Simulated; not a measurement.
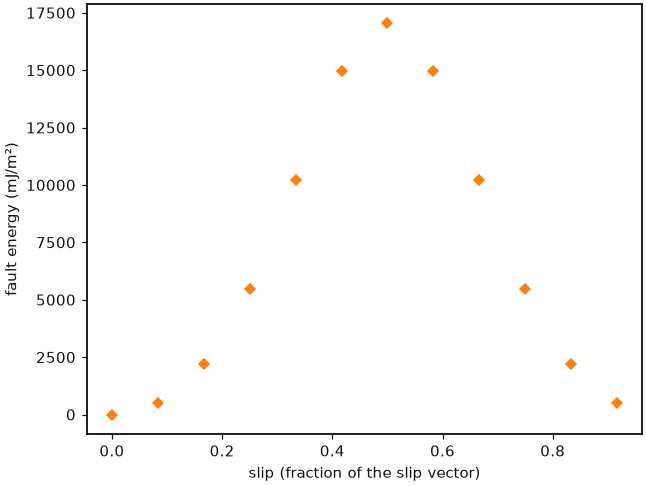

The figure shows the fault energy against slip for Al₃Ru₂, space group I4/mmm (No. 139).

Starting cell:
```
CELL_PARAMETERS angstrom
-3.07336 0.00000 0.00000
0.00000 -3.07336 0.00000
0.00000 0.00000 14.25166
ATOMIC_POSITIONS crystal
Al 0.50000 0.50000 0.25000
Al 0.00000 0.00000 0.75000
Al 0.50000 0.50000 0.05626
Al 0.00000 0.00000 0.55626
Al 0.50000 0.50000 0.44374
Al 0.00000 0.00000 0.94374
Ru 0.00000 0.00000 0.35566
Ru 0.50000 0.50000 0.85566
Ru 0.00000 0.00000 0.14434
Ru 0.50000 0.50000 0.64434
```

Calculation: rigid slide of a crystal across a plane by tilting cell vector c, one fault a cell, unrelaxed, by plane-wave density functional theory with PAW datasets, free energies less that of the undisturbed cell; scalar-relativistic. Level: PBEsol, no spin polarisation.

wave cutoff 420 eV; k mesh 15×15×4; occupations Gaussian; smearing width 0.15 eV; k shift (0, 0, 0) (mesh steps); start relaxed; height of the cut 0 (fraction of cell vector c); slip vector (1, -1) (multiples of cell vectors a and b).

The points at slip 0.5833, 0.6667, 0.75, 0.8333 and 0.9167 follow from computed ones by symmetry.

From this curve and the settings, what does the calculation give for the shear traction at the same points?

The shear traction goes from 0 GPa at slip 0.0000 to −29 GPa at 0.9167, not monotonically, with a high of 141 GPa at 0.3333 and a low of −141 GPa at 0.6667.

```
slip (fraction of the slip vector)  shear traction (GPa)
                            0.0000                     0
                            0.0833                    29
                            0.1667                    67
                            0.2500                   114
                            0.3333                   141
                            0.4167                   107
                            0.5000                     0
                            0.5833                  -107
                            0.6667                  -141
                            0.7500                  -114
                            0.8333                   -67
                            0.9167                   -29
```

Limits of the calculation: atoms far too close at some points of the scan.

Cost: 7 of the runs behind this (PBEsol single point; inputs of 10 atoms) took 29 to 60 s of wall time each (median 45 s), on 2 threads of Intel Xeon Platinum 8259CL (Skylake/Cascade Lake). Launch command: `dft run input.yaml --threads 2 --pin off --max-ram 5120MiB --backend cpu --events-out ev --progress --plain --runs-dir out`. The hosts were shared with other jobs. The program was a development build.
